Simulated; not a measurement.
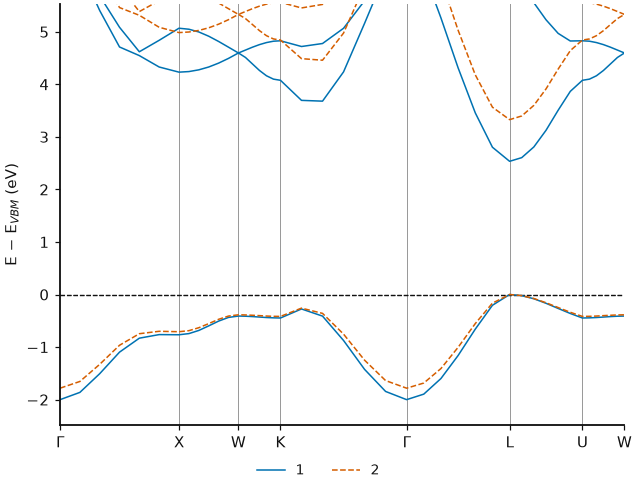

Band structures of rocksalt RbH, space group Fm-3m (No. 225), 2 atoms in the primitive cell (cubic a = 6.037 Å), by two methods on the same cell. Each is counted from its own valence-band top.

Q: Which curve is which? The methods: r2SCAN, LDA.

A: 1 is LDA; 2 is r2SCAN. LDA gives a gap of 2.54 eV along the path and r2SCAN gives a gap of 3.33 eV along the path.

Settings. LDA: all-electron LAPW, no spin polarisation, no spin-orbit coupling, 8×8×8 k mesh, Fermi-Dirac smearing of 0.05 eV. r2SCAN: all-electron LAPW, no spin polarisation, no spin-orbit coupling, 8×8×8 k mesh, Fermi-Dirac smearing of 0.05 eV.

LDA, GGA and most meta-GGA functionals understate gaps.

Wall time of the runs with 2 atoms in the input: LDA band structure, 3.3 s; r2SCAN band structure, 4.7 s. They ran on one thread of Arm Neoverse V1. This isn't a like-for-like benchmark. The hosts were shared, and the program was a development build.
